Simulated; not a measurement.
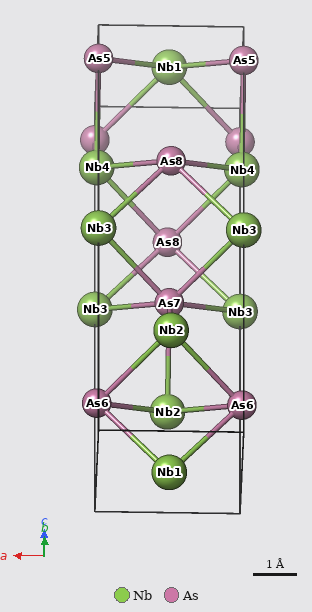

This is solid NbAs (set up in I4_1md). A ball-and-stick model of the cell of the calculation, seen from a free direction.

These are results of DFT PBEsol, scalar-relativistic, plane waves, PAW, not measurements. Set-up: plane-wave cutoff 420 eV; k-point mesh 10 × 10 × 4; occupations gaussian; smearing width 0.1 eV; no spin polarisation.

Change: Shear of c along a, +6.0 %, is applied. The cell is then held and the atoms relaxed.

Input file:
```yaml
crystal:
  lattice:
    - [3.4393064273, 0.0, 0.0]
    - [0.0, 3.4393064273, 0.0]
    - [0.6955848992, 0.0, 11.5930816539]
  atoms:
    - { symbol: Nb, position: [0.5055386006, 0.5, 0.9987095325] }
    - { symbol: Nb, position: [0.4868263061, 0.0, 0.2489247456] }
    - { symbol: Nb, position: [0.0055386006, 0.0, 0.4987095325] }
    - { symbol: Nb, position: [-0.0131736939, 0.5, 0.7489247456] }
    - { symbol: As, position: [0.0125298926, 0.0, 0.9171161084] }
    - { symbol: As, position: [-0.0048947993, 0.5, 0.1672496137] }
    - { symbol: As, position: [0.5125298926, 0.5, 0.4171161084] }
    - { symbol: As, position: [0.4951052007, 0.0, 0.6672496137] }
basis:
  ecutwfc: 420
kpoints:
  mp_grid: { grid: [10, 10, 4] }
hamiltonian:
  xc: pbesol
scf:
  occupations: { method: gaussian, width: 0.1 }
output:
  forces: true
  stress: true
  eigenvalues: true
  write_density: true
  write_potential: true
  elf: true
  volumetric_format: npy
relax:
  adjacent_minimum: "off"
  f_tol: 0.008
  max_steps: 40
```

Command:
```bash
dft run input.yaml --threads 1 --pin off --max-ram 2560MiB --backend cpu --events-out ev --progress --plain --runs-dir out
```

Question: What is the effect?

Answer: The energy rises by 17.4 meV per atom. Pressure: 0.0 GPa before, 0.2 GPa after. The principal stresses (compression positive) are 6.1 GPa along [3 0 −1], −0.2 GPa along b, −5.4 GPa along [3 0 1]. Both are metals. The drawn cell changes at constant volume: a = b unchanged at 3.439 Å, c 11.593 → 11.614 Å (+0.2 %), β 90.0° → 86.6°. The largest moves relative to the cell, 0.065 Å, are those of Nb2 and Nb4. Nb2 goes along −a. By element the largest moves are Nb 0.065 Å, As 0.063 Å. Among the bonded contacts that change: As–Nb 2.607 → 2.562 to 2.645 Å. The space group (tolerance 0.01 Å) goes from I4_1md (No. 109) to Cm (No. 8).

Drawn alike, the variant:

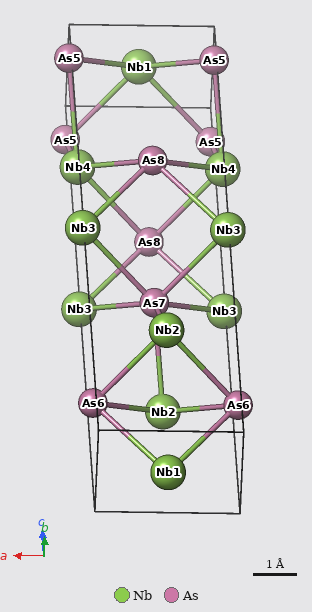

Wall time of the runs with 8 atoms in the input, where recorded: PBEsol single point, 33 s; PBEsol relaxation, 5.3 min. They ran on one thread of Intel Xeon Platinum 8375C (Ice Lake). Each time covers all that its run computed. The hosts were shared, so the times are rough. The program was a development build.
